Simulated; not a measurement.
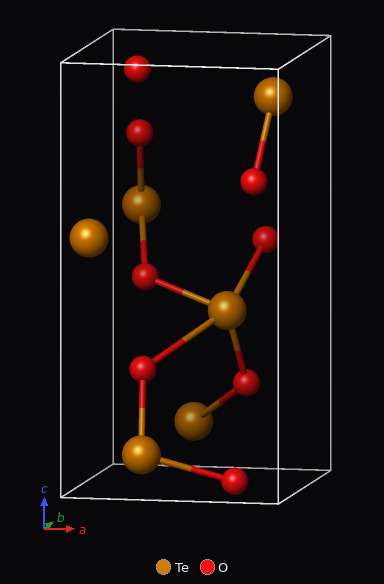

The crystal in a ball-and-stick representation, seen slightly off an axis. The outline marks the conventional unit cell.

### Count the atoms and give the formula.

TeO$_{2}$. The cell holds 4 Te, 8 O, counting shared atoms by their share.

### What lies around O?

Two Te in a bent arrangement.

### What are the neighbours of Te?

Four O.

### Describe the bonded network.

The bonds build a three-dimensional framework.

Starting structure: a structure as deposited in the Crystallography Open Database. Earlier steps of the study may have refined or changed the cell and positions. A calculation with the program used it as input.

At this level of theory the cell isn't at rest (compressed, at 8 GPa and force components up to 1.0 eV/Å), so its distances can differ from those at equilibrium, the more so the softer the solid.

The PBE single point behind this (12 atoms in its input) took 12 s of wall time on one thread of Intel Xeon 6975P-C (Granite Rapids), with a peak memory of 0.48 GiB. The host was shared, so the time is rough. The program was a development build.
